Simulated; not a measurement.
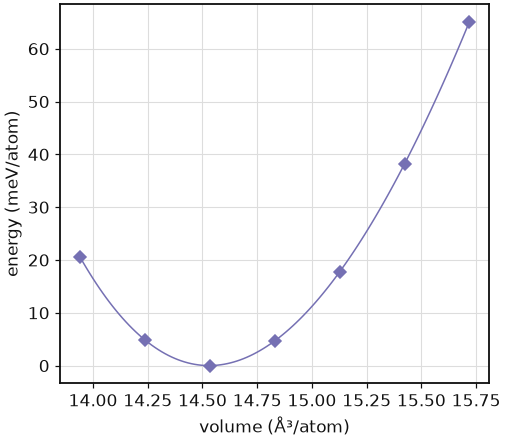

The picture above shows the energy against volume for MnPt₃, space group Pm-3m (No. 221).

Starting cell:
```cif
data_structure
_symmetry_space_group_name_H-M 'P 1'
_symmetry_Int_Tables_number 1
_cell_length_a 3.9000
_cell_length_b 3.9000
_cell_length_c 3.9000
_cell_angle_alpha 90.000
_cell_angle_beta 90.000
_cell_angle_gamma 90.000
_cell_volume 59.32
loop_
_atom_site_label
_atom_site_type_symbol
_atom_site_fract_x
_atom_site_fract_y
_atom_site_fract_z
_atom_site_occupancy
Pt1 Pt 0.50000 0.50000 0.00000 1
Pt2 Pt 0.50000 0.00000 0.50000 1
Pt3 Pt 0.00000 0.50000 0.50000 1
Mn1 Mn 0.00000 0.00000 0.00000 1
```

How it was computed, with an electronic-structure code: plane-wave DFT, collinear spins; energies at scaled volumes of the given cell, shape and fractions fixed, counted from the fit's minimum, third-order Birch-Murnaghan fit. Level: PBEsol, collinear spin.

k mesh 7×7×7; occupations Fermi–Dirac; smearing width 0.05 eV; potentials built-in PAW; wave cutoff 420 eV; density cutoff 1680 eV.

From this curve and the settings, what does the calculation give for the pressure at the same points?

The pressure falls from 11.66 GPa at volume 13.94 Å³/atom to −16.15 GPa at 15.72 Å³/atom, and changes sign near 14.53 Å³/atom.

```
volume (Å³/atom)  pressure (GPa)
           13.94           11.66
           14.24            5.44
           14.53           -0.05
           14.83           -4.89
           15.13           -9.14
           15.42          -12.88
           15.72          -16.15
```

Keep in mind: spin-orbit coupling left out, heavy elements.

Timing: a run of the PBEsol equation of state behind this (4 atoms in its input) took 54 s (wall time) on one thread of Intel Xeon at 2.3 GHz. The host was shared, so the time is rough. The program was a development build.
